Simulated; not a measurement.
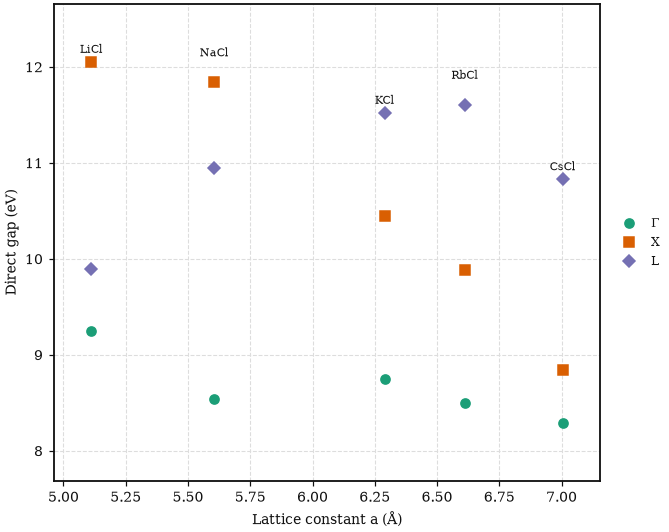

Direct gap at each named k point, for five rocksalt crystals against the lattice constant, each in a cell relaxed with r2SCAN. All by the program with dielectric-dependent PBE0, without spin-orbit coupling, no moments; potentials: built-in PAW set.

> How does the value at Γ change from Li to Cs?

LiCl 9.25, NaCl 8.54, KCl 8.75, RbCl 8.49 and CsCl 8.29 eV: it doesn't move in one direction down the group.

```
compound  a (Å)  k mesh  Γ (eV)  X (eV)  L (eV)
    LiCl  5.112   6×6×6    9.25   12.05    9.89
    NaCl  5.605   6×6×6    8.54   11.84   10.95
     KCl  6.290   6×6×6    8.75   10.45   11.52
    RbCl  6.611   4×4×4    8.49    9.88   11.61
    CsCl  7.005   4×4×4    8.29    8.85   10.83
```

The PAW data sets were made with another functional. RbCl: the k mesh is thin for exact exchange. CsCl: spin-orbit coupling is left out, which matters for Cs. The usual form of CsCl is CsCl-type.

Time and hardware: 5 timed runs behind this (inputs of 2 atoms) took 16 to 72 s of wall time each (median 37 s), on 2 threads of Arm Neoverse V2 or Intel Xeon 6975P-C (Granite Rapids), where recorded. Some hosts were shared, so the times are rough. The program was a development build.
